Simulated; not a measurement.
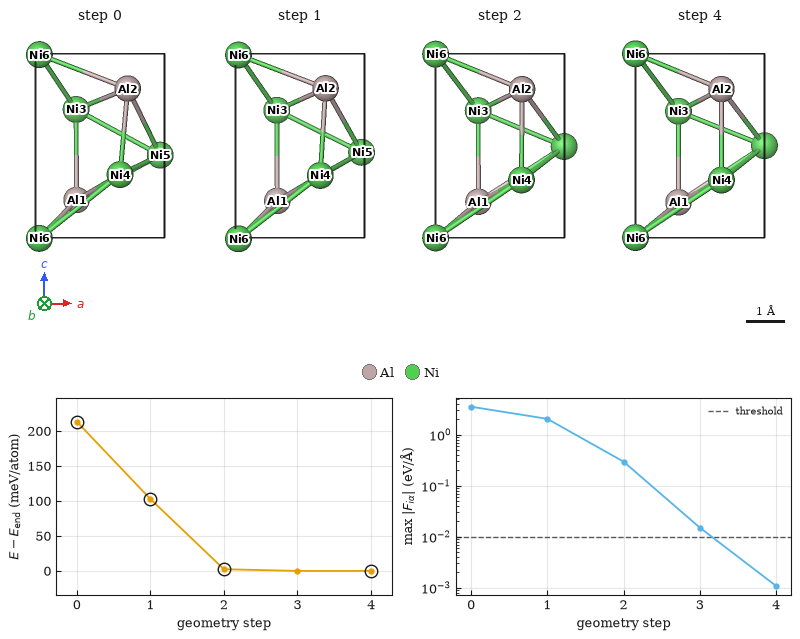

Frames of a relaxation of solid AlNi2 (set up in P1), marked on the history of the run. A ball-and-stick model of the cell of the calculation, seen along the b axis.

Case: all atoms moved at random, sigma 0.1 Å for each component; relaxed back.

Level of theory: DFT PBEsol, scalar-relativistic, plane waves, PAW. Settings: plane-wave cutoff 420 eV; k-point mesh 12 × 12 × 8; occupations gaussian; smearing width 0.15 eV; no spin polarisation; atoms relaxed in a fixed cell; force threshold 0.01 eV/Å; at most 80 steps.

> Describe the path.

After 4 geometry steps the energy has fallen by 214 meV per atom. The largest force component goes from 3.6 to 0.0011 eV/Å. The largest move is that of Ni5, 0.32 Å along [1 2 2]. Largest moves by element: Ni 0.32 Å, Al 0.20 Å. The cell doesn't change. Some distances before and after: Ni4–Ni6 3.138 → 2.761 Å, Ni3–Ni6 2.418 → 2.761 Å, Al2–Ni6 2.142 → 2.481 Å, Al1–Ni5 2.431 → 2.747 Å. The space group (tolerance 0.01 Å) goes from P1 (No. 1) to P-3m1 (No. 164). From step 0 to 1: Ni5 moves most (0.09 Å), energy −111 meV per atom. From step 1 to 2: Ni5 moves most (0.20 Å), energy −100 meV per atom. From step 2 to 4: Ni6 moves most (0.04 Å), energy −2.5 meV per atom.

```csv
step,"E − E(0), meV/atom","largest force component, eV/Å"
0,0.00,3.5579
1,-110.57,2.0588
2,-211.01,0.2982
3,-213.49,0.0152
4,-213.50,0.0011
```

Cost: the PBEsol relaxation behind this (6 atoms in its input) took 8.6 min of wall time on 2 threads of Arm Neoverse V1, with a peak memory of 1.4 GiB. The command was `dft run input.yaml --threads 2 --pin off --max-ram 5120MiB --backend cpu --events-out ev --progress --plain --runs-dir out`. The host was shared with other jobs. The program was a development build.
